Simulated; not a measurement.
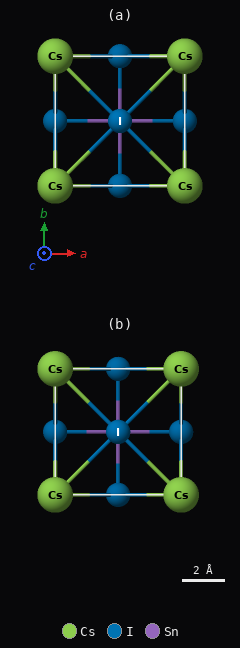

The structure of solid CsSnI₃ (set up in Pm-3m) before (top) and after (bottom) a relaxation, at one scale.

A ball-and-stick model of the cell of the calculation, seen along the c axis.

The run lets cell and atoms move.

Level of theory: Kohn-Sham DFT of a periodic cell, PBEsol with D3(BJ)-ATM, built-in PAW.

The input:
```yaml
crystal:
  lattice:
    - [6.2057, 0.0, 0.0]
    - [0.0, 6.2057, 0.0]
    - [0.0, 0.0, 6.2057]
  atoms:
    - { symbol: Cs, position: [0.0, 0.0, 0.0] }
    - { symbol: I, position: [0.5, 0.5, 0.0] }
    - { symbol: I, position: [0.5, 0.0, 0.5] }
    - { symbol: I, position: [0.0, 0.5, 0.5] }
    - { symbol: Sn, position: [0.5, 0.5, 0.5] }
hamiltonian:
  xc: pbesol
  pseudopotentials: { kind: paw }
  dispersion: d3bjatm
kpoints:
  mp_grid: { grid: [5, 5, 5] }
scf:
  occupations: { method: fermi_dirac, width: 0.05 }
output:
  forces: true
  stress: true
  eigenvalues: true
relax:
  f_tol: 0.01
  max_steps: 40
  cell: { stress_tol: 0.05 }
```

Run as
```bash
dft run input.yaml --threads 2 --pin off --max-ram 5632MiB --backend cpu --events-out ev --progress --plain --runs-dir out
```

What changed between the two?

Answer. The energy falls by 19.6 meV per atom in 3 accepted moves (4 points after the start). All forces vanish by symmetry, so only the cell relaxes. Pressure: −1.45 GPa at the start and −0.02 GPa at the end. The SCF was repeated once at an unchanged geometry on a basis and grid sized afresh for the cell, which shifted the energy by 0.4 meV per atom at most. No atom moves by more than 0.005 Å relative to the cell. Cell: a = b = c 6.206 → 6.029 Å (−2.8 %). Volume −8.3 %. Near-neighbour distances that change, for instance: Cs–I 4.388 → 4.263 Å, I–Sn 3.103 → 3.015 Å. The space group stays Pm-3m (No. 221).

The run behind this (5 atoms in its input) took 16 s on 2 threads of Arm Neoverse V2, with a peak memory of 0.56 GiB. The host was shared, and the program was a development build.
